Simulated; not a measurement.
**Geometry relaxation of W**

- system: W (Fm-3m, 1 atom in the cell)
- method: DFT LDA, scalar-relativistic, plane waves, PAW, no spin polarisation

The structure derives from an entry of the Crystallography Open Database. It belongs to a series of runs on one base structure; here: relaxed again under DFT LDA, scalar-relativistic, plane waves, PAW.

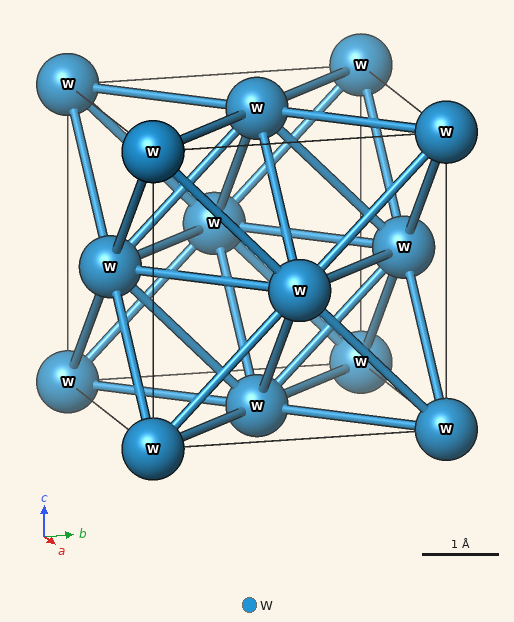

Figure 1. The input geometry (ball-and-stick view of the cell 4 times as large as that of the calculation, set on its symmetry axes, seen slightly off an axis).

Summary:

```tsv
quantity	value
outcome	converged
space group (tolerance 0.01 Å)	Fm-3m (225)
electrons treated	14
free energy	−10129.3552 eV
Fermi energy	22.052 eV
gap on the k-point mesh	none (metallic)
pressure	0.02 GPa
final volume	15.67 Å³
largest force (length of the vector) at the end	under 0.001 eV/Å
final cell	a = 2.809 Å, b = 2.809 Å, c = 2.809 Å, α = 60.00°, β = 60.00°, γ = 60.00°
hardware	1 thread of Arm Neoverse V2, 24 GiB of memory available, shared host
wall time	11 s
peak memory	0.3 GiB
```

Spin–orbit coupling is left out, which matters for W.

The input:
```yaml
crystal:
  lattice:
    - [0.0, 2.0185031151, 2.0185031151]
    - [2.0185031151, 0.0, 2.0185031151]
    - [2.0185031151, 2.0185031151, 0.0]
  atoms:
    - { symbol: W, position: [0.0, 0.0, 0.0] }
basis:
  ecutwfc: 420
kpoints:
  mp_grid: { grid: [18, 18, 18] }
hamiltonian:
  xc: lda
scf:
  occupations: { method: gaussian, width: 0.1 }
output:
  forces: true
  stress: true
  eigenvalues: true
  write_density: true
  write_potential: true
  elf: true
  volumetric_format: npy
relax:
  adjacent_minimum: "off"
  f_tol: 0.005
  max_steps: 50
  cell: { stress_tol: 0.05 }
```

Launched with:
```bash
dft run input.yaml --threads 1 --pin off --max-ram 2560MiB --backend cpu --events-out ev --progress --plain --runs-dir out
```

What the program printed:
```
Engine: dft, aarch64-unknown-linux-gnu
Pseudopotentials: kind: paw
Pseudopotential: W, paw, valence charge 14, recommended cutoff 420 eV (normal), W.paw
Functional definition: SPW92
  exchange = slater_x
  correlation = pw_c
Crystal: 1 atoms, lattice volume = 16.448 Å³
Basis set: ecut = 420 eV, 331 PW (Γ)
Bands: 11, of which v1, the nominal top of the filled ones, is band 7 counted from 1 (6 counted from 0)
Symmetry: 48 space group operations
Space group: Fm-3m (ITA 225), of the structure as read, at distance tolerance 2.5e-5 Å
k-points: 195 of 5832
Non-local potential: W, projectors of the file, l = 0: 3, l = 1: 2, l = 2: 2, l = 3: 1
PAW form: soft (Blöchl's): semilocal exchange-correlation on the pseudo side does not see the compensation charge
PAW frozen core: W, regenerated for the run's functional, and the local potential with it (the file was generated under x = pbe(κ = 0.804, μ = 0.2195149727645171), c = pbe(β = 0.06672455060314922))
PAW one-centre angular grid: W, 590 points (default); XC on 64 Gauss nodes
Initial density: superposition of atomic densities (neutral atoms: chi_scale 0, normalization atom), corrected by the library's trained network
Initial wavefunctions: pseudopotential atomic-orbital guess
Functional: x = slater, c = lda
SCF iter   1: F=—  HF=-10129.323157 eV  |F-HF|=—  |Δ(HF+E_count)|=         —  Δρ=7.14e-3  dr2=6.94e-3  ethr=1.77e-3  ⟨swp⟩=5.0  Hψ=11476  notcnv=0
preconditioner: auto → none  [metal: Δε(μ)=0.004 eV  Ē_g=8.444 eV  σ=0.100 eV  W_gap=0.02  n_scr=0 (ndim 8)  ℏωp=22.4 eV  f_vac=0.000  D(μ)=1.28/eV (n_scr^D=14)]
SCF iter   2: F=—  HF=-10129.320648 eV  |F-HF|=—  |Δ(HF+E_count)|=   2.51e-3  Δρ=2.69e-3  dr2=4.85e-4  ethr=4.96e-5  ⟨swp⟩=1.2  Hψ=3817  notcnv=0
SCF iter   3: F=—  HF=-10129.320611 eV  |F-HF|=—  |Δ(HF+E_count)|=   3.67e-5  Δρ=8.06e-4  dr2=3.23e-5  ethr=3.46e-6  ⟨swp⟩=1.2  Hψ=2216  notcnv=0
SCF iter   4: F=—  HF=-10129.320613 eV  |F-HF|=—  |Δ(HF+E_count)|=   2.05e-6  Δρ=4.25e-5  dr2=6.45e-8  ethr=2.30e-7  ⟨swp⟩=1.0  Hψ=2138  notcnv=0
iter 5 did not close the SCF: its close was put off for the readings that it lacked (scf_convergence_deferred on its scf_iter line)
SCF iter   5: F=-10129.320613 eV  HF=-10129.320613 eV  |F-HF|=5.80e-9  |Δ(HF+E_count)|=   6.13e-8  Δρ=6.84e-6  dr2=7.11e-9  ethr=4.61e-10  ⟨swp⟩=2.0  Hψ=3480  notcnv=0
SCF iter   6: F=-10129.320613 eV  HF=-10129.320613 eV  |F-HF|=3.64e-12  |Δ(HF+E_count)|=   3.09e-9  Δρ=2.83e-7  dr2=6.49e-12  ethr=5.08e-11  ⟨swp⟩=5.3  Hψ=11182  notcnv=0
SCF 1 converged in 6 iterations: F = -10129.320613 eV  dr2 = 6.49e-12
  greatest PAW one-centre occupation: 1.000 electrons in one spin orbital (limit 2), on the W atom at site 0 (counted from 0), in its partial waves of l = 0
relax step   1: F+E_penalty+E_count = -10129.32061308 eV  Δ(F+E_penalty+E_count) = +0.000e0 eV  max|allowed force component| = 0.000e0 eV/Å  Δτ_max = 0.0000 Å  P = -13.692 GPa  Ω = 16.448 Å³  (6 SCF iters, accepted)
Crystal: 1 atoms, lattice volume = 14.158 Å³
Basis set: ecut = 420 eV, 283 PW (Γ)
Initial density: handed on by an earlier stage of this run
Initial wavefunctions: those handed on with the density
iter 1 solved again at ethr=1.91e-5 eV; its pass at ethr=3.10e-3 eV (dr2=2.68e-3 eV) is discarded
SCF iter   1: F=—  HF=-10129.186690 eV  |F-HF|=—  |Δ(HF+E_count)|=         —  Δρ=5.51e-3  dr2=2.69e-3  ethr=1.91e-5  ⟨swp⟩=1.4  Hψ=16348  notcnv=0
preconditioner: auto → none  [metal: Δε(μ)=0.008 eV  Ē_g=9.889 eV  σ=0.100 eV  W_gap=0.04  n_scr=0 (ndim 8)  ℏωp=24.2 eV  f_vac=0.000  D(μ)=1.13/eV (n_scr^D=14)]
SCF iter   2: F=—  HF=-10129.186258 eV  |F-HF|=—  |Δ(HF+E_count)|=   4.32e-4  Δρ=2.22e-3  dr2=2.89e-4  ethr=1.91e-5  ⟨swp⟩=2.8  Hψ=3601  notcnv=0
SCF iter   3: F=—  HF=-10129.186366 eV  |F-HF|=—  |Δ(HF+E_count)|=   1.08e-4  Δρ=4.13e-4  dr2=6.47e-6  ethr=2.06e-6  ⟨swp⟩=2.0  Hψ=2956  notcnv=0
SCF iter   4: F=—  HF=-10129.186374 eV  |F-HF|=—  |Δ(HF+E_count)|=   7.57e-6  Δρ=4.63e-5  dr2=9.10e-8  ethr=7.14e-10  ⟨swp⟩=7.8  Hψ=14548  notcnv=0
SCF iter   5: F=-10129.186374 eV  HF=-10129.186374 eV  |F-HF|=7.64e-11  |Δ(HF+E_count)|=   9.77e-8  Δρ=1.46e-6  dr2=6.10e-11  ethr=6.50e-10  ⟨swp⟩=5.9  Hψ=11403  notcnv=0
SCF 2 converged in 5 iterations: F = -10129.186374 eV  dr2 = 6.10e-11
relax step   2: F+E_penalty+E_count = -10129.18637369 eV  Δ(F+E_penalty+E_count) = +1.342e-1 eV  max|allowed force component| = 0.000e0 eV/Å  Δτ_max = 0.0000 Å  P = +38.605 GPa  Ω = 14.158 Å³  energy of the carried Pulay correction = +5.171e-4 eV  (5 SCF iters, dr2 threshold 1.00e-7 eV, rejected (line search))
Crystal: 1 atoms, lattice volume = 15.780 Å³
iter 1 solved again at ethr=1.44e-5 eV; its pass at ethr=3.10e-3 eV (dr2=2.02e-3 eV) is discarded
SCF iter   1: F=—  HF=-10129.354955 eV  |F-HF|=—  |Δ(HF+E_count)|=         —  Δρ=4.21e-3  dr2=1.99e-3  ethr=1.44e-5  ⟨swp⟩=1.1  Hψ=16060  notcnv=0
preconditioner: auto → none  [metal: Δε(μ)=0.003 eV  Ē_g=8.858 eV  σ=0.100 eV  W_gap=0.02  n_scr=0 (ndim 8)  ℏωp=22.9 eV  f_vac=0.000  D(μ)=1.12/eV (n_scr^D=14)]
SCF iter   2: F=—  HF=-10129.354538 eV  |F-HF|=—  |Δ(HF+E_count)|=   4.18e-4  Δρ=1.64e-3  dr2=1.89e-4  ethr=1.42e-5  ⟨swp⟩=2.7  Hψ=3421  notcnv=0
SCF iter   3: F=—  HF=-10129.354590 eV  |F-HF|=—  |Δ(HF+E_count)|=   5.21e-5  Δρ=3.51e-4  dr2=6.15e-6  ethr=1.35e-6  ⟨swp⟩=1.8  Hψ=2661  notcnv=0
SCF iter   4: F=—  HF=-10129.354597 eV  |F-HF|=—  |Δ(HF+E_count)|=   7.56e-6  Δρ=3.56e-5  dr2=6.10e-8  ethr=4.39e-8  ⟨swp⟩=2.2  Hψ=3035  notcnv=0
SCF iter   5: F=—  HF=-10129.354597 eV  |F-HF|=—  |Δ(HF+E_count)|=   1.94e-7  Δρ=1.46e-6  dr2=9.64e-11  ethr=4.36e-10  ⟨swp⟩=2.3  Hψ=3208  notcnv=0
SCF iter   6: F=-10129.354597 eV  HF=-10129.354597 eV  |F-HF|=5.46e-12  |Δ(HF+E_count)|=  4.55e-11  Δρ=5.52e-8  dr2=1.02e-13  ethr=1.00e-12  ⟨swp⟩=6.1  Hψ=8511  notcnv=0
SCF 3 converged in 6 iterations: F = -10129.354597 eV  dr2 = 1.02e-13
relax step   3: F+E_penalty+E_count = -10129.35459718 eV  Δ(F+E_penalty+E_count) = -3.398e-2 eV  max|allowed force component| = 0.000e0 eV/Å  Δτ_max = 0.0000 Å  P = -2.093 GPa  Ω = 15.780 Å³  energy of the carried Pulay correction = +1.432e-4 eV  (6 SCF iters, accepted)
Crystal: 1 atoms, lattice volume = 15.673 Å³
iter 1 solved again at ethr=8.00e-8 eV; its pass at ethr=3.10e-3 eV (dr2=1.12e-5 eV) is discarded
SCF iter   1: F=—  HF=-10129.355316 eV  |F-HF|=—  |Δ(HF+E_count)|=         —  Δρ=2.41e-4  dr2=4.93e-6  ethr=8.00e-8  ⟨swp⟩=2.2  Hψ=14192  notcnv=0
preconditioner: auto → none  [metal: Δε(μ)=0.028 eV  Ē_g=8.917 eV  σ=0.100 eV  W_gap=0.15  n_scr=0 (ndim 8)  ℏωp=23.0 eV  f_vac=0.000  D(μ)=1.09/eV (n_scr^D=14)]
SCF iter   2: F=—  HF=-10129.355315 eV  |F-HF|=—  |Δ(HF+E_count)|=   5.80e-7  Δρ=1.05e-4  dr2=7.29e-7  ethr=3.52e-8  ⟨swp⟩=2.6  Hψ=3630  notcnv=0
SCF iter   3: F=-10129.355315 eV  HF=-10129.355315 eV  |F-HF|=5.96e-9  |Δ(HF+E_count)|=   1.66e-7  Δρ=1.63e-5  dr2=1.37e-8  ethr=7.14e-10  ⟨swp⟩=6.5  Hψ=11875  notcnv=0
SCF 4 converged in 3 iterations: F = -10129.355315 eV  dr2 = 1.37e-8
relax step   4: F+E_penalty+E_count = -10129.35531519 eV  Δ(F+E_penalty+E_count) = -7.180e-4 eV  max|allowed force component| = 0.000e0 eV/Å  Δτ_max = 0.0000 Å  P = +0.026 GPa  Ω = 15.673 Å³  energy of the carried Pulay correction = +1.667e-4 eV  (3 SCF iters, dr2 threshold 1.00e-7 eV, accepted)
Initial wavefunctions: pseudopotential atomic-orbital guess (no wavefunctions were taken with the density)
iter 1 solved again at ethr=2.69e-8 eV; its pass at ethr=3.10e-3 eV (dr2=3.76e-6 eV) is discarded
SCF iter   1: F=—  HF=-10129.355153 eV  |F-HF|=—  |Δ(HF+E_count)|=         —  Δρ=6.94e-5  dr2=1.17e-7  ethr=2.69e-8  ⟨swp⟩=3.0  Hψ=17645  notcnv=0
preconditioner: auto → none  [metal: Δε(μ)=0.028 eV  Ē_g=8.917 eV  σ=0.100 eV  W_gap=0.16  n_scr=0 (ndim 8)  ℏωp=23.0 eV  f_vac=0.000  D(μ)=1.09/eV (n_scr^D=14)]
SCF iter   2: F=—  HF=-10129.355154 eV  |F-HF|=—  |Δ(HF+E_count)|=   6.35e-7  Δρ=3.31e-5  dr2=2.20e-8  ethr=8.33e-10  ⟨swp⟩=2.3  Hψ=3432  notcnv=0
SCF iter   3: F=—  HF=-10129.355154 eV  |F-HF|=—  |Δ(HF+E_count)|=   1.70e-9  Δρ=3.49e-6  dr2=4.34e-10  ethr=1.57e-10  ⟨swp⟩=2.0  Hψ=2340  notcnv=0
SCF iter   4: F=—  HF=-10129.355154 eV  |F-HF|=—  |Δ(HF+E_count)|=  9.28e-11  Δρ=6.01e-7  dr2=1.18e-11  ethr=3.10e-12  ⟨swp⟩=2.0  Hψ=3477  notcnv=0
SCF iter   5: F=-10129.355154 eV  HF=-10129.355154 eV  |F-HF|=3.64e-12  |Δ(HF+E_count)|=  3.64e-12  Δρ=2.03e-8  dr2=1.50e-14  ethr=1.00e-12  ⟨swp⟩=5.1  Hψ=7406  notcnv=0
SCF 5 converged in 5 iterations: F = -10129.355154 eV  dr2 = 1.50e-14
relax step   5: F+E_penalty+E_count = -10129.35515413 eV  Δ(F+E_penalty+E_count) = +1.611e-4 eV  max|allowed force component| = 0.000e0 eV/Å  Δτ_max = 0.0000 Å  P = +0.024 GPa  Ω = 15.673 Å³  stress off target by 2.36e-2 GPa  SCF on the basis re-selected at this cell (its energy is not comparable with the rows above)  (5 SCF iters)
```

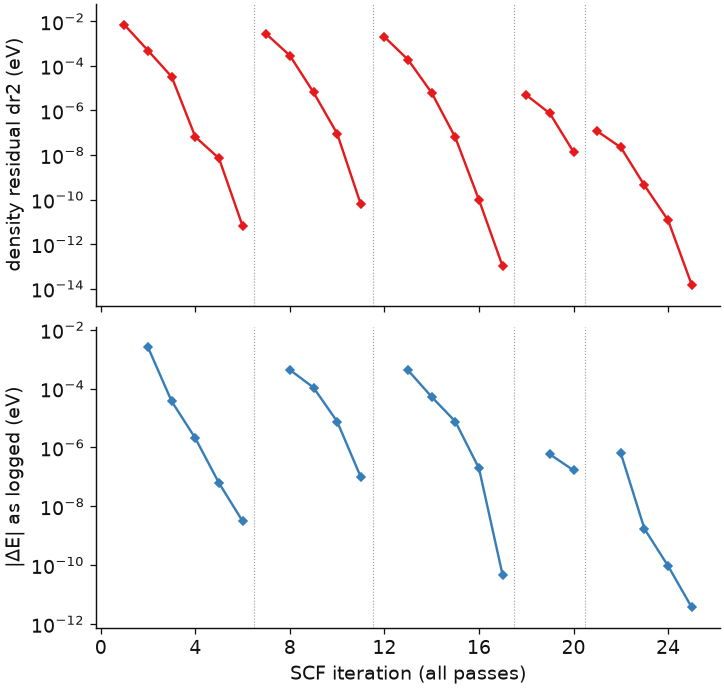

Figure 2. Convergence of the self-consistent field: density residual dr2 and size of the energy change against the SCF iteration. The dotted lines part the SCF passes of the relaxation: geometry steps, rejected trials and re-solves on a re-selected basis. The 5 passes take 3 to 6 iterations each, 25 in all.

```
basis re-selected at this cell: Δ(F+E_penalty+E_count) = +1.611e-4 eV, ΔP = -0.002 GPa vs the last step (what re-selecting the basis moved, of the pressure what is left beyond the Pulay correction that the steps carried, after the strain that the cell walked since its last selection, with what the two solves' SCF thresholds leave and, on support functions, any second-order correction that the steps lacked; it is no measure of the basis error at this ecutwfc). This SCF's stress stands 2.36e-2 GPa from its target on what of the cell is left free (relax.cell.stress_tol is 5.00e-2 GPa) and its largest allowed force component is 0.00e0 eV/Å (relax.f_tol is 5.00e-3 eV/Å): within both
SCF converged after 5 iterations
Free energy (F): -10129.355154 eV
Harris-Foulkes:  -10129.355154 eV  (|F-HF|=3.64e-12)
Internal energy: -10129.349704 eV  (E = F + TS)
E sigma→0 (E₀):  -10129.352429 eV
Entropy (-TS):   -0.005450 eV (-5.450 meV/atom)
Fermi energy:    22.051837 eV
--- Per-component energies (eV) ---
  E_band       = -80.726816
  E_kinetic    = 451.664764
  E_local      = -599.177819  (includes V_loc(G=0)·N_el)
  E_nonlocal   = 6.898003
  E_hartree    = 214.715272
  E_xc         = -265.290140
  E_vxc        = -239.265173  (∫ρ·V_xc dr)
  E_paw        = -8309.775265  (= ΣΔE_a)
  E_vpaw       = -130.277067  (= ΣTr[D̂ρ^β])
  E_aug_tail   = -0.000069  (compensation charges beyond the density's cutoff)
  E_ewald      = -1628.667602
  E_core_change = 0.283153  (= ΣΔE_core)
  E_smearing   = -0.005450  (= −TS)
  E_closure    = 0.000000  (closes the sum)
  Σ components = -10129.355154   (vs F -10129.355154, Δ=0.00e0)
--- Forces (eV/Å), atoms counted from 1 ---
  atom   1  W     -0.00000000    -0.00000000     0.00000000
  max |Σ_I F_I| component: 1.23e-32 eV/Å
--- Stress (GPa, compression-positive) ---
        0.023569      -0.000000      -0.000000
        0.000000       0.023569      -0.000000
       -0.000000      -0.000000       0.023569
  P = ⅓ Tr σ = 0.0236 GPa (0.236 kbar)
--- Band table (eV; the first three rows and the last of 195) ---
  k-point 0: bands = ["-51.4196", "-15.0036", "-15.0036", "-15.0036", "12.8970", "21.4290", "21.4290", "21.4290", "24.7301", "24.7301", "35.0448"]
  k-point 1: bands = ["-51.4156", "-15.0474", "-15.0091", "-15.0091", "13.0415", "21.3185", "21.4974", "21.4974", "24.6658", "24.6658", "35.3327"]
  k-point 2: bands = ["-51.4042", "-15.1725", "-15.0249", "-15.0249", "13.4581", "21.0353", "21.6755", "21.6755", "24.5211", "24.5211", "36.1019"]
  k-point 194: bands = ["-51.2433", "-15.9542", "-15.8198", "-15.5101", "18.0459", "19.4548", "20.5922", "23.5163", "28.2247", "32.8459", "32.9416"]
--- Relaxed structure (4 steps of the walk, 3 accepted, 1 SCFs on fresh bases) ---
  F+E_penalty+E_count = -10129.35515413 eV   max|allowed force component| = 0.000e0 eV/Å   (the final SCF, on the basis selected at the relaxed cell)
  cell:  # Å, volume = 15.6731 Å³
    - [-6.369215312623297e-35, 1.9862856177514212, 1.9862856177514212]
    - [1.9862856177514212, -9.553822290175419e-35, 1.9862856177514212]
    - [1.9862856177514212, 1.9862856177514212, -8.279979553455333e-35]
  atoms:
    - { symbol: W, position: [0.0, 0.0, 0.0] }
```

Trajectory as extended XYZ (Å, eV, eV/Å), 5 frames, from step=1 to step=5:
```
1
Lattice="0.0000 2.0185 2.0185 2.0185 0.0000 2.0185 2.0185 2.0185 0.0000" Properties=species:S:1:pos:R:3:forces:R:3 step=1 energy=-10129.32061 pressure_GPa=-13.69
W     0.0000    0.0000    0.0000    0.0000   0.0000   0.0000
1
Lattice="0.0000 1.9201 1.9201 1.9201 0.0000 1.9201 1.9201 1.9201 0.0000" Properties=species:S:1:pos:R:3:forces:R:3 step=2 energy=-10129.18637 pressure_GPa=38.61 accepted=F
W     0.0000    0.0000    0.0000    0.0000   0.0000   0.0000
1
Lattice="0.0000 1.9908 1.9908 1.9908 0.0000 1.9908 1.9908 1.9908 0.0000" Properties=species:S:1:pos:R:3:forces:R:3 step=3 energy=-10129.35460 pressure_GPa=-2.09
W     0.0000    0.0000    0.0000    0.0000   0.0000   0.0000
1
Lattice="0.0000 1.9863 1.9863 1.9863 0.0000 1.9863 1.9863 1.9863 0.0000" Properties=species:S:1:pos:R:3:forces:R:3 step=4 energy=-10129.35532 pressure_GPa=0.03
W     0.0000    0.0000    0.0000    0.0000   0.0000   0.0000
1
Lattice="0.0000 1.9863 1.9863 1.9863 0.0000 1.9863 1.9863 1.9863 0.0000" Properties=species:S:1:pos:R:3:forces:R:3 step=5 energy=-10129.35515 pressure_GPa=0.02
W     0.0000    0.0000    0.0000    0.0000   0.0000   0.0000
```

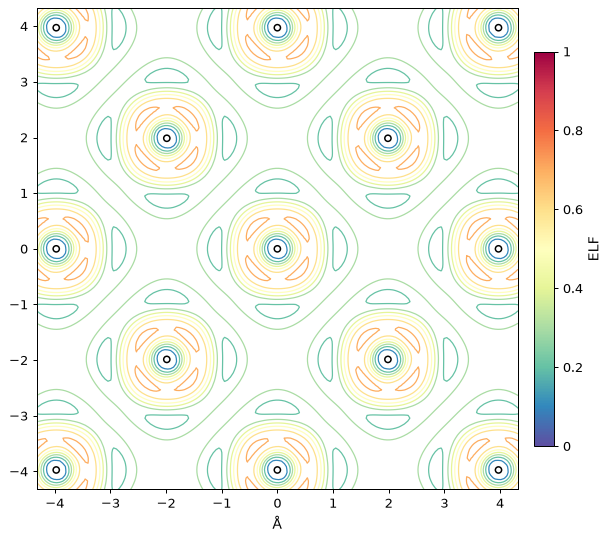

Figure 3. Electron localisation function on the (100) plane of the conventional cell. Circles mark the nuclei in the plane (W). The section cuts through W sites. W–W (2.81 Å): the ELF is about 0.35 at the midpoint (metallic bonding. The strong features right at W lie inside the PAW spheres (semicore, d or f shells) and say nothing about bonding. In a PAW calculation such maps are meaningful between the atoms, not at the nuclei.

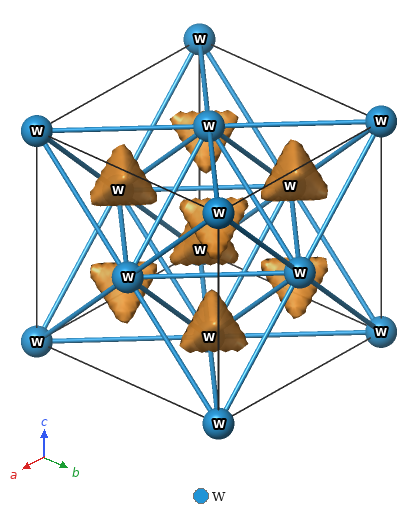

Figure 4. Isosurface of the electron localisation function at 0.45 (orange), seen at an oblique angle. Core shells and regions of very low density are left out. Sticks mark near contacts. The outline is the cell set on symmetry axes. Along the contacts the grid gives the following. W–W (2.81 Å): the ELF is about 0.35 at the midpoint (nearly free electrons, as in a simple metal).
